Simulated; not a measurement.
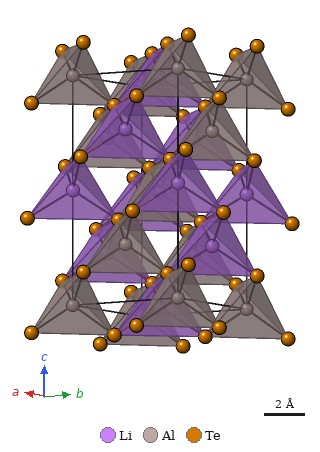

Starting structure of a crystal of LiAlTe₂ (set up in I-42d). The picture is a polyhedral view of the conventional cell (2 times the calculation's cell), seen from a free direction. Lengths and directions refer to the drawn axes.

Level of theory: DFT PBE, scalar-relativistic, plane waves, PAW.

The input:
```yaml
crystal:
  lattice:
    - [-3.17585, 3.17585, 5.8452]
    - [3.17585, -3.17585, 5.8452]
    - [3.17585, 3.17585, -5.8452]
  atoms:
    - { symbol: Li, position: [0.5, 0.5, 0.0] }
    - { symbol: Li, position: [0.25, 0.75, 0.5] }
    - { symbol: Al, position: [0.0, 0.0, 0.0] }
    - { symbol: Al, position: [0.75, 0.25, 0.5] }
    - { symbol: Te, position: [0.375, 0.35577, 0.48077] }
    - { symbol: Te, position: [0.64423, 0.125, 0.01923] }
    - { symbol: Te, position: [0.875, 0.89423, 0.51923] }
    - { symbol: Te, position: [0.10577, 0.625, 0.98077] }
basis:
  ecutwfc: 420
kpoints:
  mp_grid: { grid: [6, 6, 6] }
hamiltonian:
  xc: pbe
scf:
  occupations: { method: gaussian, width: 0.02 }
output:
  forces: true
  stress: true
  eigenvalues: true
relax:
  adjacent_minimum: "off"
  f_tol: 0.005
  max_steps: 80
  cell: { stress_tol: 0.05 }
```

Q: What does the optimiser find from here?

A: The largest moves relative to the cell, 0.012 Å, are those of Te5, Te6, Te7 and Te8. Te5 goes along +a. Li and Al stay in place. The drawn cell changes as follows: a = b 6.352 → 6.411 Å (+0.9 %), c 11.690 → 11.922 Å (+2.0 %); the volume changes by +3.9 %. Near-neighbour distances that change, for instance: Al3–Te5 2.609 → 2.648 Å, Li1–Te5 2.753 → 2.780 Å. The space group stays I-42d (No. 122). The energy falls by 6.4 meV per atom in 4 accepted moves (5 points after the start). The largest force component goes from 0.24 to 0.00039 eV/Å. The pressure goes from 1.64 to 0.00 GPa. At 1 point the geometry stayed and the basis and grid were re-selected for the new cell (energy shift of 0.2 meV per atom at most each time). The run took about 3 core-minutes on a shared host.

The end point in the same view:

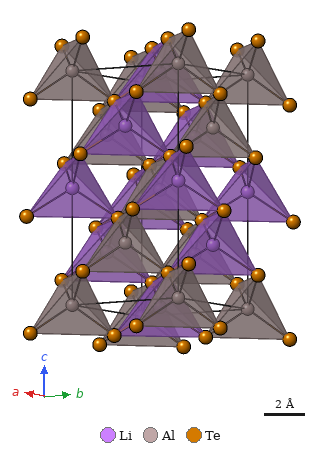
